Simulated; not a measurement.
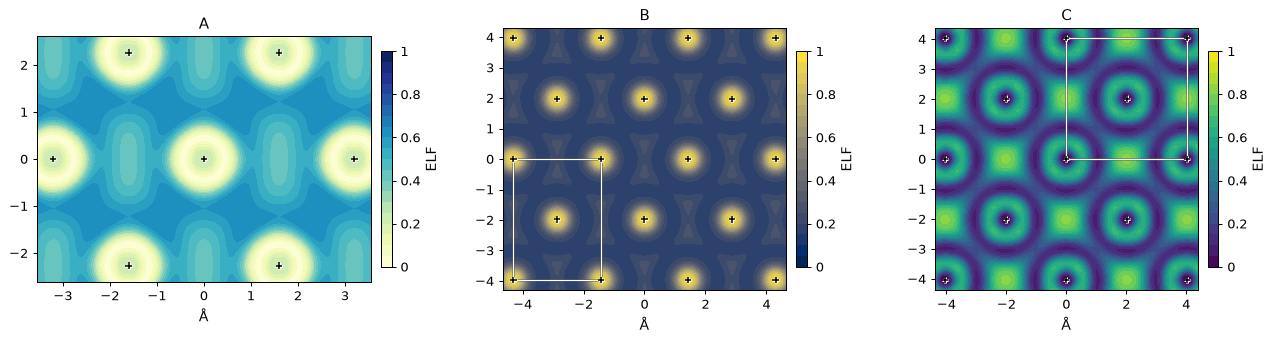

The ELF of 3 systems, each on a plane through atoms (crosses mark nuclei in the plane).

Level of theory: Kohn-Sham DFT of a periodic cell, HSE06, built-in PAW.

System 1: Cu, the (011) plane of the conventional cell. Space group I4/mmm; a cell that goes back to a database of computed crystals (as listed there, or changed since), not necessarily the ambient phase; computed pressure about 11 GPa in this cell.

System 2: Ti, the (010) plane of the conventional cell. Space group Fm-3m; computed pressure about 7 GPa in this cell.

```yaml
crystal:
  lattice:
    - [4.03275, 0.00000, 0.00000]
    - [0.00000, 4.03275, 0.00000]
    - [0.00000, 0.00000, 4.03275]
  atoms:
    - { symbol: Ti, position: [0.00000, 0.00000, 0.00000] }
    - { symbol: Ti, position: [0.50000, 0.50000, 0.00000] }
    - { symbol: Ti, position: [0.50000, 0.00000, 0.50000] }
    - { symbol: Ti, position: [0.00000, 0.50000, 0.50000] }
```

System 3: Al, the (110) plane of the conventional cell. Space group Im-3m; a cell that goes back to a database of computed crystals (as listed there, or changed since), not necessarily the ambient phase.

```xyz
2
Lattice="3.2035 0.0000 0.0000 0.0000 3.2035 0.0000 0.0000 0.0000 3.2035" Properties=species:S:1:pos:R:3 pbc="T T T"
Al    0.0000    0.0000    0.0000
Al    1.6018    1.6018    1.6018
```

### Which map belongs to which system?

Panel A is system 3, Al: the plane holds Al. Al–Al (2.77 Å): the ELF peaks at about 0.65 between the atoms. Panel B is system 1, Cu: the plane holds Cu. Cu–Cu (2.44 Å): the ELF is about 0.20 at the midpoint; no localised pair shows between them. Panel C is system 2, Ti: the plane holds Ti. Ti–Ti (2.85 Å): the ELF is about 0.25 at the midpoint; no localised pair shows between them.

Run times: 3 timed runs behind this (HSE06 single point) took 8.7 to 14 s of wall time each, on one NVIDIA H100 GPU, with 2 threads of AMD EPYC 7R13 (Zen 3). The hosts were shared with other jobs. The program was a development build.
